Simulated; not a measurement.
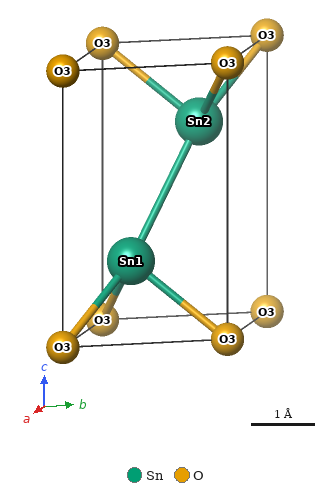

Fig. 1: The structure as given in the input (ball-and-stick view of the cell of the calculation, seen slightly off an axis; atoms are numbered from 1 in the order of the input).

**Single-point calculation of Sn$_{2}$O**

The run: single-point calculation of Sn$_{2}$O (3 atoms in the cell). Method and program: DFT r2SCAN, scalar-relativistic, plane waves, PAW, no spin polarisation.

The structure was made by swapping elements on the sites of another compound; it need not be a known phase. It belongs to a series of runs on one base structure; here: Ti -> Sn on all its sites. Figures and captions count atoms from 1; the log counts them from 0 in places.

**Output**
```
Engine: dft, x86_64-unknown-linux-gnu
Pseudopotentials: kind: paw
Pseudopotential: Sn, paw, valence charge 14, recommended cutoff 500 eV (meta_gga), Sn.paw
Pseudopotential: O, paw, valence charge 6, recommended cutoff 500 eV (meta_gga), O.paw
Functional definition: r2SCAN
  parameter k0 = 0.174
  parameter k1 = 0.065
  parameter a1 = 4.9479
  exchange = r2scan_x(k0 = k0, k1 = k1, a1 = a1)
  correlation = r2scan_c
Crystal: 3 atoms, lattice volume = 28.876 Å³
Basis set: ecut = 500 eV, 713 PW (Γ), exchange–correlation on 80×80×144 points (64 copies of the dense FFT grid, shifted against one another)
Bands: 21, of which v1, the nominal top of the filled ones, is band 17 counted from 1 (16 counted from 0)
Symmetry: 12 space group operations
Space group: P-3m1 (ITA 164), of the structure as read, at distance tolerance 3.1e-5 Å
k-points: 24 of 144
Non-local potential: Sn, projectors of the file, l = 0: 2, l = 1: 2, l = 2: 2, l = 3: 2
Non-local potential: O, projectors of the file, l = 0: 2, l = 1: 2, l = 2: 1
PAW form: soft (Blöchl's): semilocal exchange-correlation on the pseudo side does not see the compensation charge
PAW frozen core: Sn, regenerated for the run's functional (the file was generated under x = pbe(κ = 0.804, μ = 0.2195149727645171), c = pbe(β = 0.06672455060314922))
PAW frozen core: O, regenerated for the run's functional (the file was generated under x = pbe(κ = 0.804, μ = 0.2195149727645171), c = pbe(β = 0.06672455060314922))
PAW one-centre angular grid: Sn, 590 points (default); XC on 249 of its mesh's 2787 points in the sphere
PAW one-centre angular grid: O, 302 points (default); XC on 160 Gauss nodes
Initial density: superposition of atomic densities (neutral atoms: chi_scale 0, normalization atom), corrected by the library's trained network
Initial wavefunctions: pseudopotential atomic-orbital guess
Functional: x = r2scan, c = r2scan; τ floored in thin density (d = 2e-4 eV/Å³)
SCF iter   1: F=—  HF=-12630.197044 eV  |F-HF|=—  |Δ(HF+E_count)|=         —  Δρ=2.36e-2  dr2=9.94e-2  dr2_τ=3.44e-1  ethr=1.77e-3  ⟨swp⟩=7.2  Hψ=2731  notcnv=0
preconditioner: auto → none  [metal: Δε(μ)=0.091 eV  Ē_g=23.912 eV  σ=0.100 eV  W_gap=0.45  n_scr=8 (ndim 8)  ℏωp=40.3 eV  f_vac=0.000  D(μ)=2.30/eV (n_scr^D=22)  sad-step TF]
SCF iter   2: F=—  HF=-12630.424816 eV  |F-HF|=—  |Δ(HF+E_count)|=   2.28e-1  Δρ=1.46e-2  dr2=4.06e-2  dr2_τ=7.45e-4  ethr=2.92e-4  ⟨swp⟩=2.4  Hψ=1217  notcnv=0  defer=4
SCF iter   3: F=—  HF=-12630.428326 eV  |F-HF|=—  |Δ(HF+E_count)|=   3.51e-3  Δρ=7.40e-3  dr2=1.90e-2  dr2_τ=1.08e-3  ethr=1.19e-4  ⟨swp⟩=2.1  Hψ=1002  notcnv=0  defer=4
SCF iter   4: F=—  HF=-12630.422290 eV  |F-HF|=—  |Δ(HF+E_count)|=   6.04e-3  Δρ=1.66e-3  dr2=6.25e-4  dr2_τ=2.91e-5  ethr=5.58e-5  ⟨swp⟩=2.2  Hψ=980  notcnv=0  defer=4
SCF iter   5: F=—  HF=-12630.422622 eV  |F-HF|=—  |Δ(HF+E_count)|=   3.32e-4  Δρ=1.55e-3  dr2=8.44e-4  dr2_τ=6.05e-5  ethr=1.84e-6  ⟨swp⟩=2.2  Hψ=920  notcnv=0  defer=4
SCF iter   6: F=—  HF=-12630.422444 eV  |F-HF|=—  |Δ(HF+E_count)|=   1.78e-4  Δρ=4.89e-4  dr2=9.06e-5  dr2_τ=5.92e-6  ethr=1.84e-6  ⟨swp⟩=2.6  Hψ=968  notcnv=0  defer=4
SCF iter   7: F=—  HF=-12630.422432 eV  |F-HF|=—  |Δ(HF+E_count)|=   1.18e-5  Δρ=9.95e-5  dr2=3.49e-6  dr2_τ=4.56e-8  ethr=2.66e-7  ⟨swp⟩=2.1  Hψ=633  notcnv=0  defer=4
SCF iter   8: F=-12630.422432 eV  HF=-12630.422432 eV  |F-HF|=2.21e-9  |Δ(HF+E_count)|=   2.94e-8  Δρ=6.13e-6  dr2=1.01e-8  dr2_τ=8.15e-10  ethr=2.94e-10  ⟨swp⟩=8.5  Hψ=3174  notcnv=0
SCF 1 converged in 8 iterations: F = -12630.422432 eV  dr2 = 1.01e-8
  greatest PAW one-centre occupation: 0.996 electrons in one spin orbital (limit 2), on the Sn atom at site 1 (counted from 0), in its partial waves of l = 2
SCF converged after 8 iterations
Free energy (F): -12630.422432 eV
Harris-Foulkes:  -12630.422432 eV  (|F-HF|=2.21e-9)
Internal energy: -12630.410872 eV  (E = F + TS)
E sigma→0 (E₀):  -12630.416652 eV
Entropy (-TS):   -0.011560 eV (-3.853 meV/atom)
Fermi energy:    28.839412 eV
--- Per-component energies (eV) ---
  E_band       = 295.601043
  E_kinetic    = 608.879043
  E_local      = -678.739563  (includes V_loc(G=0)·N_el)
  E_nonlocal   = -10.881406
  E_hartree    = 735.416881
  E_xc         = -842.599307
  E_vxc        = -341.674481  (∫ρ·V_xc dr)
  E_paw        = -8485.631079  (= ΣΔE_a)
  E_vpaw       = -773.436451  (= ΣTr[D̂ρ^β])
  E_aug_tail   = 0.001113  (compensation charges beyond the density's cutoff)
  E_vtau       = 20.615365  (kinetic-family band-sum trace: ∫τ·v_τ [+ j·A + Jᵃ·Aᵃ] dr)
  E_ewald      = -3958.295253
  E_core_change = 1.438699  (= ΣΔE_core)
  E_smearing   = -0.011560  (= −TS)
  E_closure    = -0.000000  (closes the sum)
  Σ components = -12630.422432   (vs F -12630.422432, Δ=0.00e0)
--- Forces (eV/Å), atoms counted from 1 ---
  atom   1  Sn    -0.00000000    -0.00000000     6.62809705
  atom   2  Sn     0.00000000     0.00000000    -6.62809705
  atom   3  O      0.00000000     0.00000000     0.00000000
  max |Σ_I F_I| component: 0.00e0 eV/Å
--- Stress (GPa, compression-positive) ---
      253.388749      -0.000000      -0.000000
        0.000000     253.388749      -0.000000
       -0.000000      -0.000000     329.726774
  P = ⅓ Tr σ = 278.8348 GPa (2788.348 kbar)
--- Band table (eV; the first three rows and the last of 24) ---
  k-point 0: bands = ["-1.4854", "2.4536", "2.9795", "2.9852", "2.9852", "3.1021", "3.1021", "3.3913", "3.3913", "3.7758", "3.7758", "11.9392", "13.0748", "18.8836", "18.8836", "25.3926", "26.4272", "35.8622", "35.8622", "38.5279", "39.1551"]
  k-point 1: bands = ["-1.4161", "2.5381", "2.8391", "2.8391", "2.9360", "3.1313", "3.1313", "3.4928", "3.4928", "3.8061", "3.8061", "10.0483", "15.7207", "18.8318", "18.8318", "22.8848", "28.8766", "36.0824", "36.3916", "36.3916", "39.2458"]
  k-point 2: bands = ["-1.3449", "2.6695", "2.7700", "2.7700", "2.8507", "3.0716", "3.0716", "3.6610", "3.6610", "3.7817", "3.7817", "9.1411", "18.1496", "18.7807", "18.7807", "20.6388", "31.0311", "33.4424", "37.2004", "37.2004", "39.6581"]
  k-point 23: bands = ["-1.0326", "2.4744", "2.4744", "2.7720", "3.2316", "3.4407", "3.4407", "3.6393", "3.9026", "3.9026", "6.4430", "13.9826", "13.9826", "16.0933", "20.9865", "20.9865", "26.3665", "30.0764", "30.0764", "30.5897", "36.2648"]
```

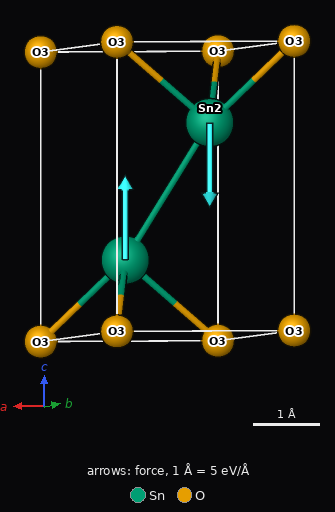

Fig. 2: Forces on the atoms as teal arrows (ball-and-stick view of the cell of the calculation, seen at an oblique angle; atoms are numbered from 1 in the order of the input). The largest act on Sn1, Sn2 (6.63 eV/Å). The geometry is not a stationary point of this energy.

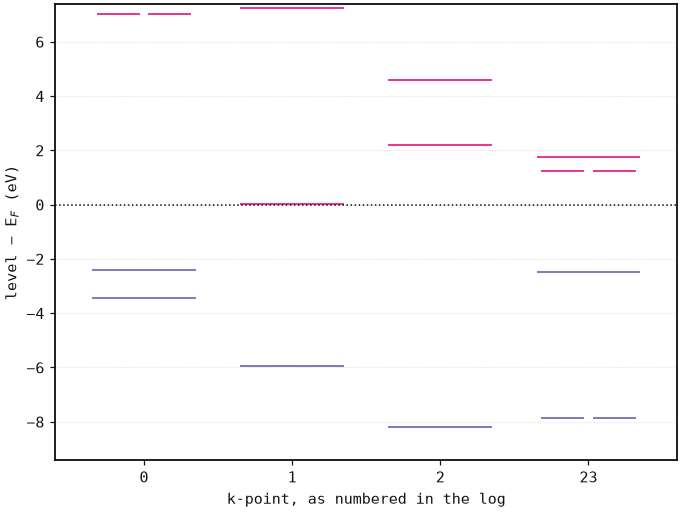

Fig. 3: Kohn–Sham levels near the Fermi level (dotted) at the few k-points that the log prints; levels within 0.02 eV of each other stand side by side. The system is metallic on the full mesh.

The run was set up as follows.

**The input**
```yaml
crystal:
  lattice:
    - [2.7342842909, 0.0, 0.0]
    - [-1.3671421455, 2.3679596571, 0.0]
    - [0.0, 0.0, 4.4598162526]
  atoms:
    - { symbol: Sn, position: [0.6666666667, 0.3333333333, 0.2688898702] }
    - { symbol: Sn, position: [0.3333333333, 0.6666666667, 0.7311101298] }
    - { symbol: O, position: [0.0, 0.0, 0.0] }
basis:
  ecutwfc: 500
kpoints:
  mp_grid: { grid: [6, 6, 4] }
hamiltonian:
  xc: r2scan
scf:
  occupations: { method: gaussian, width: 0.1 }
output:
  forces: true
  stress: true
  eigenvalues: true
```

Run as:
```bash
dft run input.yaml --threads 1 --pin off --max-ram 2560MiB --backend cpu --events-out ev --progress --plain --runs-dir out
```

**Results in brief**

| quantity | value |
| --- | --- |
| outcome | converged |
| space group (tolerance 0.01 Å) | P-3m1 (164) |
| electrons treated | 34 |
| free energy | −12630.4224 eV |
| Fermi energy | 28.839 eV |
| gap on the k-point mesh | none (metallic) |
| pressure | 278.83 GPa |
| largest force (length of the vector) | 6.628 eV/Å |
| hardware | 1 thread of Oxide Virtual Turin-like (Zen 5), 32 GiB of memory available, shared host |
| wall time | 3 s |
| peak memory | 0.39 GiB |

**Notes**

The cell is under a pressure of 279 GPa at this level, so it is not at its volume of zero pressure.
